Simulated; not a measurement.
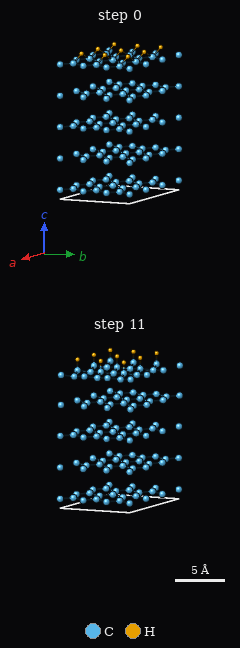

The structure of a slab of composition HC₁₀ (cut from the P6_3/mmc phase) before (top) and after (bottom) a constrained relaxation, at one scale.

A ball-and-stick model of the 3 × 3 repeat of the cell, outlined in the plane, without the vacuum, seen from a free direction.

Case: H put at a bridge C-C site. The slab is the (0 0 1) face of C with H on it. 4 atoms are held fixed.

Theory: DFT PBE+D3(BJ), scalar-relativistic, plane waves, PAW.

Input file:
```yaml
crystal:
  lattice:
    - [2.4649634496, 0.0, 0.0]
    - [-1.2324817248, 2.1347209668, 0.0]
    - [0.0, 0.0, 32.4810787678]
  atoms:
    - { symbol: C, position: [0.0, 0.0, 0.2616908206] }
    - { symbol: C, position: [0.6666666667, 0.3333333333, 0.2616908157] }
    - { symbol: C, position: [0.0, 0.0, 0.3654518341] }
    - { symbol: C, position: [0.3333333333, 0.6666666667, 0.3654518293] }
    - { symbol: C, position: [0.0, 0.0, 0.4692128476] }
    - { symbol: C, position: [0.6666666667, 0.3333333333, 0.4692128428] }
    - { symbol: C, position: [0.0, 0.0, 0.5729738612] }
    - { symbol: C, position: [0.3333333333, 0.6666666667, 0.5729738563] }
    - { symbol: C, position: [0.0, 0.0, 0.6767348747] }
    - { symbol: C, position: [0.6666666667, 0.3333333333, 0.6767348698] }
    - { symbol: H, position: [0.1666666667, 0.3333333333, 0.7013645985] }
basis:
  ecutwfc: 420
kpoints:
  mp_grid: { grid: [12, 12, 1] }
hamiltonian:
  xc: pbe
  dispersion: d3bj
scf:
  occupations: { method: gaussian, width: 0.1 }
output:
  forces: true
  eigenvalues: true
relax:
  adjacent_minimum: "off"
  f_tol: 0.03
  max_steps: 70
  constraints: [{ sites: [0, 1, 2, 3] }]
efield:
  axis: 3
  dipole_correction: true
```

Q: Describe what moved and what it gained.

A: The atom that moves furthest is H11 (0.61 Å at 69° to the normal (+c side)). By element the largest moves are H 0.61 Å, C 0.44 Å. The cell doesn't change. Among the contacts that change: C10–H11 1.469 → 2.025 Å, C9–H11 1.071 → 1.174 Å, C9–C10 1.423 → 1.448 Å. Bond angles that change, for instance: C10–C9–H11 131.7° → 100.7°, C10–C9–H11 70.6° → 100.6°, C10–C9–C10 120.0° → 116.7°. The energy falls by 1.751 eV per cell of the calculation in 10 accepted moves (11 points after the start). Largest force component: 5.3 eV/Å at the start, 0.015 eV/Å at the end. The line search rejected the trial step at point 6 of the run, counted from 0. The run may lie on a higher electronic state than the lowest, so the end point isn't shown to be the ground-state structure.

Limits of the set-up: the periodic images lie only 2.5 Å apart, so the values are limited by the cell's size.

Time and hardware: the PBE+D3(BJ) relaxation behind this (11 atoms in its input) took 6 min of wall time on one thread (processor not recorded). The program was a development build.
